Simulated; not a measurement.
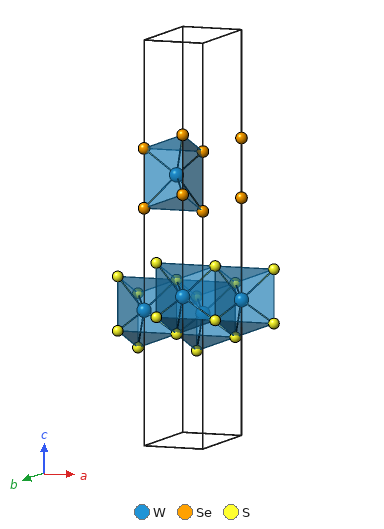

We look at a polyhedral model of the crystal from a general direction. The simulation cell is drawn as a box. A few atoms beyond the faces are included. Cell: a = 3.251 Å, b = 3.251 Å, c = 23.133 Å, α = 90.00°, β = 90.00°, γ = 120.00°.

Explain the picture.

The formula is WSeS. In the cell are 2 W, 2 Se, 2 S, which makes 2 formula units. Each Se atom is coordinated by three W in a trigonal pyramidal arrangement at about 2.5 Å. The neighbours of S are three W in a trigonal pyramidal arrangement at about 2.4 Å. W takes two kinds of site: 1a with six S in a trigonal prismatic arrangement at about 2.4 Å; 1b with six Se in a trigonal prismatic arrangement at about 2.5 Å. Not all metal-metal contacts are counted. The bonds build WS2 and WSe2 layers parallel to (001).

The cell started as a structure listed in the Materials Project. Earlier steps of the study may have refined or changed the cell and positions. A calculation with the program used it as input.

The PBE single point behind this (6 atoms in its input) needed 2 min on one thread of AMD EPYC 9R45 (Zen 5), with a peak memory of 1 GiB. Command: `dft run input.yaml --threads 1 --pin off --max-ram 2560MiB --backend cpu --events-out ev --progress --plain --runs-dir out`. The host was shared, and the program was a development build.
